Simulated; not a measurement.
# C₂₄Cl: single-point calculation (part 4 of 4)

Continued. System: C₂₄Cl (slab, 25 atoms in the cell). Method: DFT PBE+D3(BJ), scalar-relativistic, plane waves, PAW, PAW set soft_1, spin-polarised; cutoff 420 eV, 6×4×1 k-mesh, Gaussian smearing of 0.05 eV, collinear spins. The structure derives from an entry of the Crystallography Open Database.

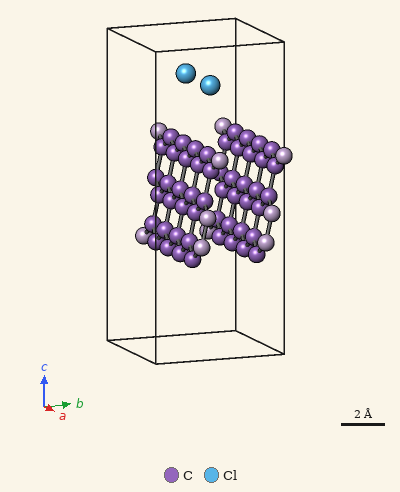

Fig. 1: The input geometry (ball-and-stick view of the 2 × 1 repeat of the cell, with the vacuum cut short, seen slightly off an axis; neighbours outside the cell are drawn fainter). An atom can appear more than once, as a periodic image.

Output, continued
```
Per-site moments (μB) at R_I (Å): [(0.43121084977579965, 0.5870470484717351), (-0.22508019868618365, 0.5870470484717352), (0.4320669779886587, 0.5870470484717353), (0.37945552334251265, 0.5870470484717353), (-0.014482701686170905, 0.5870470484717353), (-0.017268509627620908, 0.5870470484499222), (-0.012862336778908941, 0.5870470484717351), (-0.014687259867564298, 0.5870470484499222), (0.06267903311521449, 0.5834366291622244), (0.010010438804221818, 0.5834366292802302), (0.06379902713817763, 0.5834366291622245), (0.030744010570598754, 0.5834366292802302), (-0.07019436931412172, 0.5834366291622245), (-0.012399789864989312, 0.5834366292802302), (-0.07169524543038316, 0.5834366291622244), (-0.03401573612752316, 0.5834366292802302), (0.026139624226824407, 0.5690668742164645), (0.014151292353372903, 0.5690668742164645), (0.024427906315326337, 0.5690668742164646), (0.010915431864915651, 0.5690668742164645), (-0.35452378483626873, 0.5690668742164645), (0.2536858725249093, 0.5690668742164645), (-0.3955408049863126, 0.5690668742164646), (-0.33334563883617235, 0.5690668742164645), (0.49776463943000426, 1.324958954832489)]
Free energy (F): -7079.959577 eV
Harris-Foulkes:  -7079.959577 eV  (|F-HF|=2.28e-8)
Internal energy: -7079.945236 eV  (E = F + TS)
E sigma→0 (E₀):  -7079.952406 eV
Entropy (-TS):   -0.014341 eV (-0.574 meV/atom)
Fermi energy:    -2.462318 eV
Dipole field:    D = -0.109665 V/Å  (p = -0.455948 e·Å, saw-weighted, corrected)
Work function:   Φ+ = 7.6280 eV   Φ− = 5.1904 eV
Levels:          The Fermi level and band energies are counted from a zero that moves with the ramp; work functions are not
--- Per-component energies (eV) ---
  E_band       = -1094.578996
  E_kinetic    = 2235.082557
  E_local      = -50790.237553  (includes V_loc(G=0)·N_el)
  E_nonlocal   = 600.210626
  E_hartree    = 24271.412428
  E_xc         = -1217.797273
  E_vxc        = -1481.321855  (∫ρ·V_xc dr)
  E_paw        = -3058.526986  (= ΣΔE_a)
  E_vpaw       = -188.137220  (= ΣTr[D̂ρ^β])
  E_aug_tail   = 0.000499  (compensation charges beyond the density's cutoff)
  E_efield     = 0.025001  (sawtooth field / dipole correction)
  E_vefield    = -13.018821  (∫n·V_field dr)
  E_ewald      = 20882.808244
  E_disp       = -2.922779  (pairwise vdW)
  E_smearing   = -0.014341  (= −TS)
  E_closure    = -0.000000  (closes the sum)
  Σ components = -7079.959577   (vs F -7079.959577, Δ=0.00e0)
--- Forces (eV/Å), atoms counted from 1 ---
  atom   1  C     -0.00984447     0.52157089     2.55669335
  atom   2  C      0.01168401     0.17670541     2.38249564
  atom   3  C      0.00622243     0.52554710     2.56054283
  atom   4  C      0.02467003     0.56996862     2.60202298
  atom   5  C      0.00477292    -0.74980302    -3.58885389
  atom   6  C      0.18608848    -0.57161544    -3.60895279
  atom   7  C      0.00010589    -0.73885069    -3.58871293
  atom   8  C     -0.20698436    -0.54252641    -3.56927555
  atom   9  C     -0.00756369     0.23921101     1.09092688
  atom  10  C     -0.08781896     0.20111572     1.17184876
  atom  11  C      0.00363887     0.26205894     1.13426810
  atom  12  C     -0.00366079     0.18392552     1.14088257
  atom  13  C     -0.04078940     0.09698684     0.48040535
  atom  14  C      0.02351664     0.10568002     0.42489002
  atom  15  C      0.05560526     0.08453812     0.44233993
  atom  16  C      0.06430222     0.07841494     0.47238757
  atom  17  C      0.02943607    -0.06406372    -0.21495784
  atom  18  C     -0.03394581    -0.07558810    -0.31165609
  atom  19  C     -0.04247647    -0.05321482    -0.13680110
  atom  20  C      0.08754612    -0.08759507    -0.27974928
  atom  21  C      0.16327898     0.01837584     0.18150300
  atom  22  C     -0.02820737    -0.02954348    -0.22728168
  atom  23  C     -0.07519047    -0.03051532    -0.08046694
  atom  24  C     -0.03678762    -0.01782223    -0.08200433
  atom  25  Cl    -0.08759778    -0.10297050    -0.95252053
  max |Σ_I F_I| component: 2.59e-5 eV/Å
--- Band table (eV; the first three rows and the last of 28) ---
  k-point 0 ↑: bands = ["-21.5402", "-21.2558", "-19.9318", "-19.6683", "-17.6115", "-17.4211", "-17.3086", "-17.2704", "-17.1734", "-17.0781", "-15.6440", "-15.6324", "-15.5604", "-15.3367", "-15.2871", "-13.7671", "-13.7503", "-13.7167", "-13.5815", "-13.1362", "-13.0453", "-10.2415", "-10.0489", "-10.0417", "-9.7311", "-9.5907", "-9.1247", "-8.9871", "-8.7114", "-8.5693", "-8.5230", "-8.3854", "-7.6586", "-7.5458", "-6.9838", "-6.3424", "-6.2299", "-6.2048", "-5.2945", "-5.1501", "-5.0110", "-5.0054", "-4.8716", "-4.6358", "-4.5929", "-4.3635", "-4.0366", "-3.9944", "-2.9681", "-2.8601", "-2.8021", "-2.5122", "-2.2616", "-2.1247", "-1.7496", "-1.5319", "-1.4893", "-1.0654", "-0.3828", "-0.3625", "0.0598", "0.1298", "0.6524", "1.4207", "2.4265", "2.7728", "3.7265", "3.9218", "4.1696", "4.3542", "5.0627", "5.1117", "5.3291", "5.3948", "5.5048", "5.6732", "6.0721"]
  k-point 1 ↑: bands = ["-21.5043", "-21.2964", "-19.9061", "-19.6964", "-17.5933", "-17.4393", "-17.3259", "-17.2976", "-17.1444", "-17.0605", "-15.6889", "-15.5861", "-15.5676", "-15.3269", "-15.2861", "-13.7831", "-13.7656", "-13.6930", "-13.5738", "-13.1234", "-13.0565", "-10.0494", "-10.0418", "-10.0218", "-9.7317", "-9.5912", "-9.1197", "-8.9830", "-8.7445", "-8.7095", "-8.5713", "-8.3126", "-7.6572", "-7.5473", "-7.2362", "-6.2264", "-6.2084", "-6.1949", "-5.4408", "-5.2166", "-5.1766", "-5.1024", "-4.8727", "-4.5129", "-4.4891", "-4.3646", "-4.0290", "-3.9986", "-2.9738", "-2.8601", "-2.7837", "-2.5067", "-2.2519", "-2.0676", "-1.7498", "-1.4990", "-1.4423", "-1.0842", "-0.3675", "-0.3469", "0.1337", "0.2091", "0.7949", "1.3648", "2.6113", "3.3377", "3.6761", "4.1552", "4.3201", "4.4207", "4.6866", "5.1040", "5.1260", "5.3595", "5.6037", "5.8145", "6.0293"]
  k-point 2 ↑: bands = ["-21.4406", "-21.3647", "-19.8704", "-19.7345", "-17.5695", "-17.4628", "-17.3411", "-17.3173", "-17.1234", "-17.0448", "-15.7090", "-15.5777", "-15.5611", "-15.3183", "-15.2846", "-13.7964", "-13.7740", "-13.6785", "-13.5667", "-13.1022", "-13.0762", "-10.0497", "-10.0420", "-9.7323", "-9.5916", "-9.4751", "-9.4068", "-9.1044", "-8.9791", "-8.7076", "-8.5734", "-7.8745", "-7.7445", "-7.6558", "-7.5488", "-6.2182", "-6.2166", "-5.8734", "-5.7615", "-5.3177", "-5.2925", "-5.1169", "-4.8701", "-4.4492", "-4.4380", "-4.3668", "-4.0194", "-4.0050", "-2.9794", "-2.8600", "-2.7518", "-2.4961", "-2.2378", "-2.0221", "-1.7503", "-1.4652", "-1.4089", "-1.1058", "-0.3240", "-0.3084", "0.1895", "0.2700", "1.0677", "1.1724", "3.0426", "3.2096", "4.2314", "4.3152", "4.6745", "4.6975", "5.0192", "5.0386", "5.1546", "5.1757", "5.2264", "5.2711", "5.8527"]
  k-point 13 ↓: bands = ["-20.4309", "-20.3953", "-20.2286", "-20.2104", "-18.9284", "-18.7937", "-18.7112", "-18.6505", "-16.6381", "-16.4905", "-16.4155", "-16.3842", "-14.6918", "-12.9106", "-12.7505", "-12.7373", "-12.7198", "-11.6430", "-11.5848", "-11.5733", "-11.5550", "-11.0466", "-10.9775", "-10.9255", "-10.9167", "-9.4218", "-9.3619", "-9.2437", "-9.2389", "-8.8260", "-8.7143", "-8.6951", "-8.6658", "-8.6543", "-8.6403", "-7.4965", "-7.4914", "-7.0671", "-6.9670", "-6.0487", "-5.9959", "-4.8692", "-4.7594", "-4.3506", "-4.1648", "-4.0690", "-4.0114", "-3.9586", "-3.9573", "-2.7885", "-2.7285", "-2.4433", "-2.0755", "-1.8487", "-1.7876", "-1.6112", "0.0320", "0.1927", "0.2830", "0.3405", "2.5383", "2.7114", "2.8910", "3.0088", "4.1460", "4.3506", "4.6559", "4.6569", "4.7056", "4.7938", "4.9669", "5.0002", "5.4411", "5.6322", "5.7310", "5.7555", "5.8423"]
--- Löwdin populations: 25 sites ---
  site symbol       q [e]    m [muB]
     0      C      3.9254     1.2173
     1      C      3.9406    -0.6870
     2      C      3.9244     1.2198
     3      C      3.8922     1.1039
     4      C      3.9896    -0.1365
     5      C      3.9909    -0.0503
     6      C      3.9910    -0.1346
     7      C      3.9908    -0.0469
     8      C      3.9708     0.1543
     9      C      3.9659     0.0377
    10      C      3.9714     0.1559
    11      C      3.9663     0.0680
    12      C      3.9582    -0.1794
    13      C      3.9537    -0.0442
    14      C      3.9584    -0.1823
    15      C      3.9523    -0.0803
    16      C      3.9862     0.1421
    17      C      3.9900     0.0380
    18      C      3.9880     0.1409
    19      C      3.9911     0.0328
    20      C      3.8734    -1.0209
    21      C      3.8504     0.7815
    22      C      3.8702    -1.1492
    23      C      3.8505    -1.0070
    24     Cl      7.2163     0.5622
  spilling = 0.010117 (of n_electrons = 103.000000)
```

File populations.tsv
```
# site	symbol	l	j	q_up	q_dn
# orbitals = lowdin
# n_electrons = 103.000000
# spilling = 0.010117
0	C	0_2S	-	0.636337	0.440125
0	C	1_2P	-	1.935044	0.913923
1	C	0_2S	-	0.483092	0.625251
1	C	1_2P	-	1.143694	1.688539
2	C	0_2S	-	0.636405	0.439826
2	C	1_2P	-	1.935710	0.912450
3	C	0_2S	-	0.635548	0.457987
3	C	1_2P	-	1.862512	0.936179
4	C	0_2S	-	0.445091	0.459337
4	C	1_2P	-	1.481436	1.603722
5	C	0_2S	-	0.449794	0.454288
5	C	1_2P	-	1.520502	1.566318
6	C	0_2S	-	0.445342	0.459209
6	C	1_2P	-	1.482872	1.603589
7	C	0_2S	-	0.450416	0.453631
7	C	1_2P	-	1.521528	1.565247
8	C	0_2S	-	0.458580	0.441711
8	C	1_2P	-	1.603973	1.466534
9	C	0_2S	-	0.451141	0.449370
9	C	1_2P	-	1.550667	1.514742
10	C	0_2S	-	0.458606	0.441372
10	C	1_2P	-	1.605022	1.466394
11	C	0_2S	-	0.452600	0.447362
11	C	1_2P	-	1.564556	1.501770
12	C	0_2S	-	0.448458	0.469741
12	C	1_2P	-	1.440968	1.599043
13	C	0_2S	-	0.457811	0.459573
13	C	1_2P	-	1.496915	1.539383
14	C	0_2S	-	0.448184	0.470275
14	C	1_2P	-	1.439826	1.600085
15	C	0_2S	-	0.457182	0.461327
15	C	1_2P	-	1.478801	1.554977
16	C	0_2S	-	0.454875	0.438894
16	C	1_2P	-	1.609273	1.483135
17	C	0_2S	-	0.448366	0.444921
17	C	1_2P	-	1.565640	1.531114
18	C	0_2S	-	0.454759	0.438957
18	C	1_2P	-	1.609674	1.484584
19	C	0_2S	-	0.448035	0.445576
19	C	1_2P	-	1.563899	1.533587
20	C	0_2S	-	0.438590	0.587011
20	C	1_2P	-	0.987675	1.860146
21	C	0_2S	-	0.591568	0.460927
21	C	1_2P	-	1.724353	1.073510
22	C	0_2S	-	0.428741	0.598002
22	C	1_2P	-	0.931780	1.911686
23	C	0_2S	-	0.454520	0.595656
23	C	1_2P	-	0.967251	1.833114
24	Cl	0_3S	-	0.997264	0.999270
24	Cl	1_3P	-	2.891983	2.327766
```

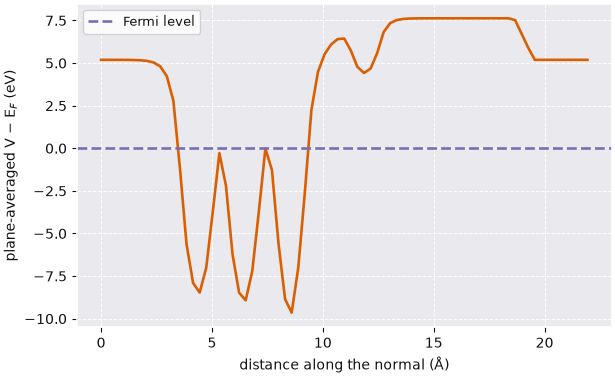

Fig. 2: Plane average of the electrostatic potential energy of an electron across the cell, from the Fermi level. The vacuum level lies 7.63 eV above the Fermi level on the upper side and 5.19 eV on the lower.

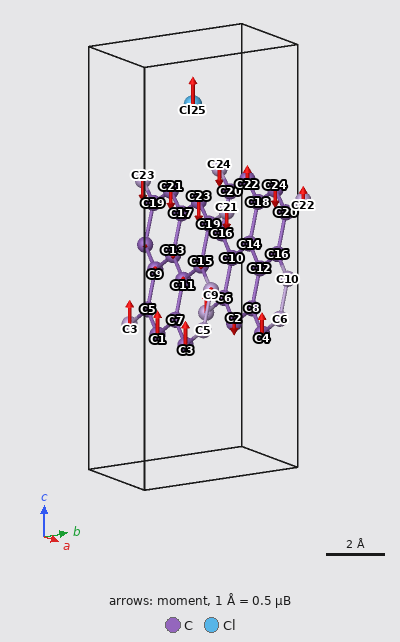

Fig. 3: Magnetic moments of the sites as red arrows (ball-and-stick view of the cell of the calculation, with the vacuum cut short, seen slightly off an axis; neighbours outside the cell are drawn fainter; atoms are numbered from 1 in the order of the input); small moments hardly show. The run is collinear, so the axis drawn is arbitrary. Site moments: Cl25 (0.50 μB); C1, C3 (0.43 μB); C23 (−0.40 μB); C4 (0.38 μB); C21 (−0.35 μB); C24 (−0.33 μB); C22 (0.25 μB), among others. They are counted near the atoms and needn't add up to the moment of the cell.

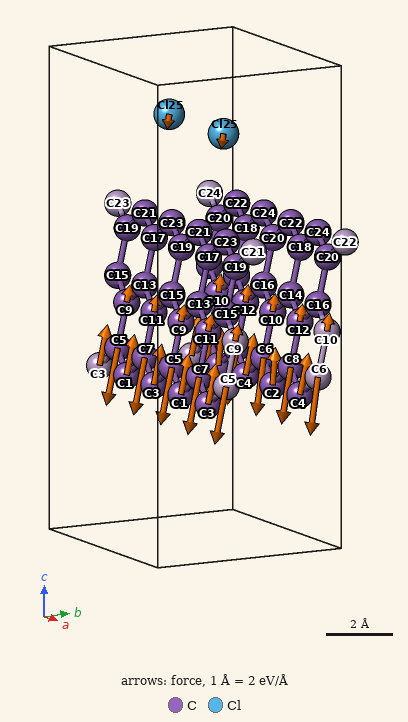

Fig. 4: Forces on the atoms as orange arrows (ball-and-stick view of the 2 × 1 repeat of the cell, with the vacuum cut short, seen slightly off an axis; neighbours outside the cell are drawn fainter; atoms are numbered from 1 in the order of the input); the smallest are left out. The largest act on C5 (3.67 eV/Å); C6, C7 (3.66 eV/Å); C8 (3.62 eV/Å); C4 (2.66 eV/Å), among others. The geometry is not a stationary point of this energy.

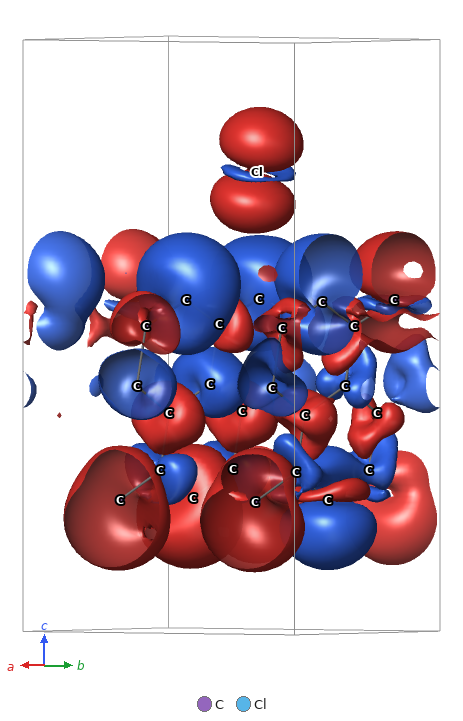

Fig. 5: Isosurfaces of the magnetisation density (up minus down) at +0.015 (red) and −0.015 e/Å³ (blue), seen at an oblique angle. Sticks mark near contacts. The largest spin moments sit on C: +0.4 μB (×3) and −0.4 μB (×3); Cl: +0.5 μB in one cell of 25 atoms: ferrimagnetic. The cell of the calculation (25 atoms) carries 0.9 μB net. In a PAW calculation such maps are meaningful between the atoms, not at the nuclei.

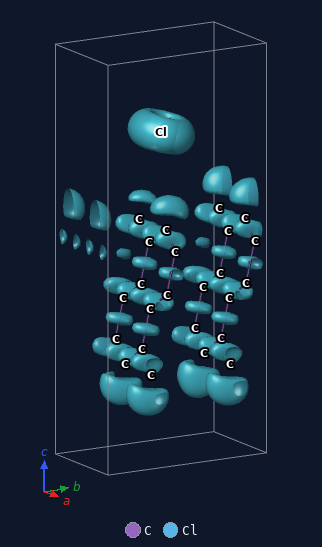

Fig. 6: Isosurface of the ELF at 0.85 (cyan), seen slightly off an axis. Only the valence region is drawn (cores and ρ < 0.01 e/Å³ removed). Sticks mark near contacts. Along the contacts the grid gives the following. C–C (1.38 Å): the ELF peaks at about 0.95 between the atoms, which marks a covalent bond.

Time and hardware: a run of the PBE+D3(BJ) single point behind this (25 atoms in its input) took 2.7 min of wall time on 4 threads of Arm Neoverse V2, with a peak memory of 2.1 GiB. The command was `dft run input.yaml --threads 4 --pin off --max-ram 12288MiB --backend cpu --events-out ev --progress --plain --runs-dir out`. The host was shared, so the time is rough. The program was a development build.
